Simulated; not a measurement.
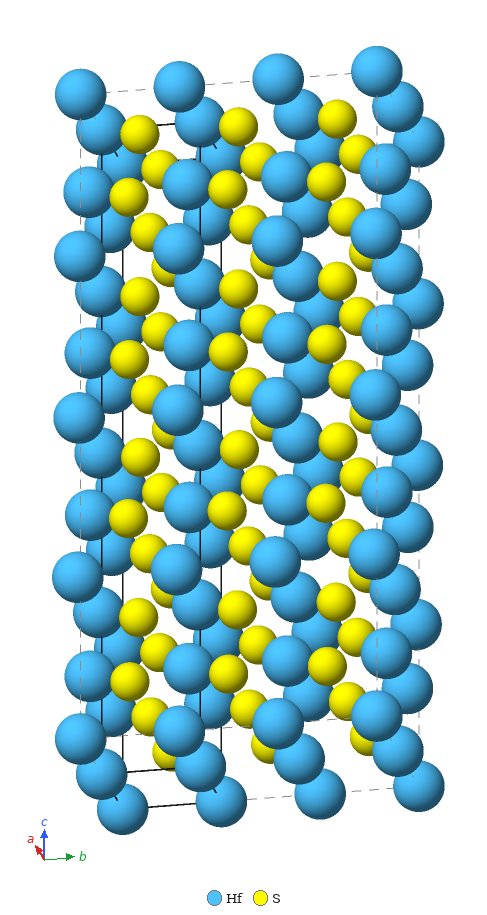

View from a general direction, drawn as a spheres-only model. The solid box is one unit cell, and 2×3×1 cells are shown.

Caption:

The stoichiometry is HfS. Apart from translations it has no symmetry (space group P1). It is a distorted form of a primitive hexagonal structure, space group P-6m2 (No. 187) within 0.25 Å: tungsten carbide (WC) type. One cell contains 8 Hf, 8 S, 16 atoms in all. Hf bonds to six S in a distorted trigonal prismatic arrangement. About every S there are six Hf in a distorted trigonal prismatic arrangement. Not all metal-metal contacts are counted.

The structure comes from a structure listed in the Materials Project. Earlier steps of the study may have refined or changed the cell and positions. It was set up as input for a calculation with the program.

Cost: the PBE single point behind this (16 atoms in its input) was stopped at its time limit after 25 min of wall time on one thread of Intel Xeon at 2.7 GHz, with a peak memory of 2.4 GiB. The host was shared, and the program was a development build.
